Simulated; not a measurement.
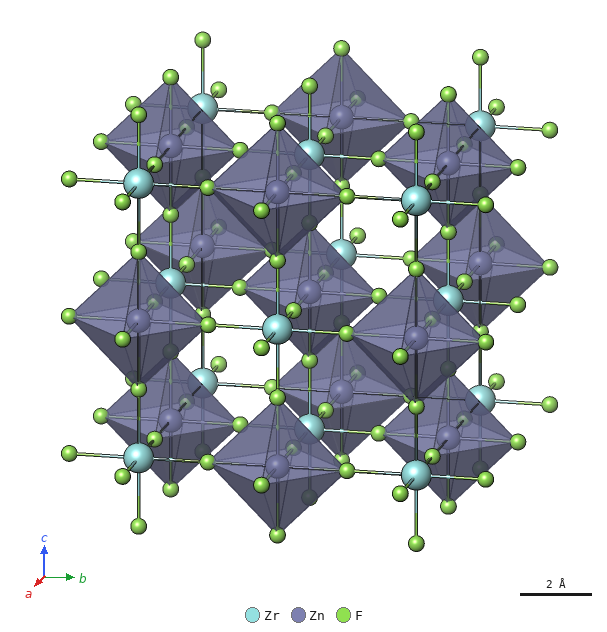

An orthographic polyhedral view of the structure, slightly off an axis. The edges of the conventional unit cell are marked. Some neighbours outside the box are added.

ZrZnF6, space group Fm-3m (No. 225), a = 8.054 Å, b = 8.054 Å, c = 8.054 Å, α = 90.00°, β = 90.00°, γ = 90.00°. Source of the structure: a structure listed in the Materials Project. Earlier steps of the study, as a rule a relaxation of our own, may have changed the cell and positions, so they can lie some per cent off the listed ones. It went into a calculation with the program.

This one geometry was computed with an electronic-structure code (DFT, plane waves, PAW) at five levels of theory: HSE06, PBE, PBE with spin-orbit coupling, r2SCAN and PBE0. It was relaxed beforehand with r2SCAN.

**Which level gives the highest pressure at this volume, and what does that say about its equilibrium volume?**

Highest: PBE (3.0 GPa) and PBE with spin-orbit coupling (3.0 GPa), which points to the largest equilibrium volume. Lowest, with the smallest volume: HSE06 (0.3 GPa), r2SCAN (0.0 GPa) and PBE0 (0.2 GPa). Levels within 0.5 GPa of each other can't be told apart.

**How does the band gap change with the level of theory?**

PBE with spin-orbit coupling: a gap of 6.22 eV, direct; PBE: a gap of 6.26 eV, direct; r2SCAN: a gap of 6.80 eV, direct; HSE06: a gap of 8.69 eV, direct; PBE0: a gap of 9.48 eV, direct.

**Collect the results in a table.**

| level | cutoff (eV) | k-mesh of the run's cell | gap (eV) | pressure (GPa) |
| --- | --- | --- | --- | --- |
| HSE06 | 420 | 4×4×4 | 8.69 | 0.3 |
| PBE | 420 | 6×6×6 | 6.26 | 3.0 |
| PBE with spin-orbit coupling | 420 | 6×6×6 | 6.22 | 3.0 |
| r2SCAN | 500 | 6×6×6 | 6.80 | 0.0 |
| PBE0 | 420 | 4×4×4 | 9.48 | 0.2 |

Gaps are taken on the k-mesh, the band path or extra points of each run.

Run times: 5 timed runs behind this (inputs of 8 atoms) took 3.6 to 89 s of wall time each (median 19 s), on 4 threads of Arm Neoverse V1. For example: PBE band structure, 3.6 s; r2SCAN single point, 4.7 s; HSE06 single point, 83 s; PBE0 single point, 89 s. Launch command: `dft run input.yaml --threads 4 --pin off --max-ram 5529MiB --backend cpu --events-out ev --progress --plain --runs-dir out`. This isn't a like-for-like benchmark. The hosts were shared, so the times are rough. The program was a development build.
